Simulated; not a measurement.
System: Co4Si8B (slab).

Input

```
crystal:
  lattice:
    - [3.7565103784, 0.0, 0.0]
    - [0.0, 5.3125079244, 0.0]
    - [0.0, 0.0, 24.6347655676]
  atoms:
    - { symbol: Co, position: [0.5, 0.5, 0.3450408317] }
    - { symbol: Si, position: [0.0, 0.75, 0.3450408317] }
    - { symbol: Si, position: [0.0, 0.25, 0.3450408317] }
    - { symbol: Co, position: [0.0, 0.0, 0.4212849179] }
    - { symbol: Si, position: [0.5, 0.25, 0.4212849179] }
    - { symbol: Si, position: [0.5, 0.75, 0.4212849179] }
    - { symbol: Co, position: [0.5, 0.5, 0.4968790119] }
    - { symbol: Si, position: [0.0, 0.7520075684, 0.4984957635] }
    - { symbol: Si, position: [0.0, 0.2479924316, 0.4984957635] }
    - { symbol: Co, position: [0.0, 0.0, 0.574507806] }
    - { symbol: Si, position: [0.5, 0.2493189668, 0.5717684804] }
    - { symbol: Si, position: [0.5, 0.7506810332, 0.5717684804] }
    - { symbol: B, position: [0.3333333333, 0.0, 0.6435159723] }
basis:
  ecutwfc: 420
kpoints:
  mp_grid: { grid: [8, 6, 1] }
hamiltonian:
  xc: pbesol
scf:
  occupations: { method: gaussian, width: 0.1 }
output:
  forces: true
  eigenvalues: true
  write_density: true
  write_potential: true
  elf: true
  volumetric_format: npy
relax:
  adjacent_minimum: "off"
  f_tol: 0.03
  max_steps: 70
  constraints: [{ sites: [0, 1, 2, 3, 4, 5] }]
efield:
  axis: 3
  dipole_correction: true
  ramp_width: 0.04
```

Command:

```sh
dft run input.yaml --threads 2 --pin off --max-ram 5120MiB --backend cpu --events-out ev --progress --plain --runs-dir out
```

The fields are those of the run's last geometry, not of the input's.

Relaxed with some atoms or directions held in place (force components of up to 0.6 eV/Å remain); computed without spin polarisation.

Theory: DFT PBEsol, scalar-relativistic, plane waves, PAW.

**What will maps of the valence pseudo-density and electron localisation function show?**

Si–B (1.88 Å): the density is about 0.73 e/Å³ at the midpoint; the ELF peaks at about 0.80 between the atoms.
Co–Si (2.21 Å): ρ at the midpoint is about 0.56 e/Å³; the ELF peaks at about 0.65 in the valence shell of Si, 0.9 Å from its nucleus, and is about 0.40 at the midpoint.
Si–Si (2.34 Å): ρ is about 0.54 e/Å³ halfway; the ELF peaks at about 0.90 between the atoms.
Co–Si (2.28 Å): ρ is about 0.53 e/Å³ halfway; the ELF peaks at about 0.75 in the valence shell of Si, 0.9 Å from its nucleus, and is about 0.50 at the midpoint.

**Metal or insulator at this level of theory?**

It is gapless in this calculation (a metal or semimetal).

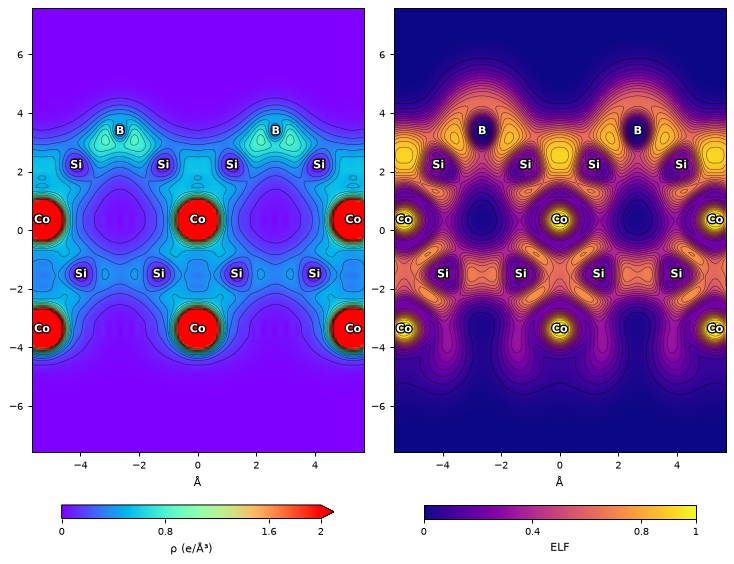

Computed valence pseudo-density and electron localisation function on the (100) plane of the calculation cell, a cut from vacuum to vacuum, in this order. 

In a PAW calculation such maps are meaningful between the atoms, not at the nuclei.

Time and hardware: the PBEsol relaxation behind this (13 atoms in its input) took 8.3 min of wall time on 2 threads of AMD EPYC 7R43 (Zen 3), with a peak memory of 1.1 GiB. The host was shared with other jobs. The program was a development build.
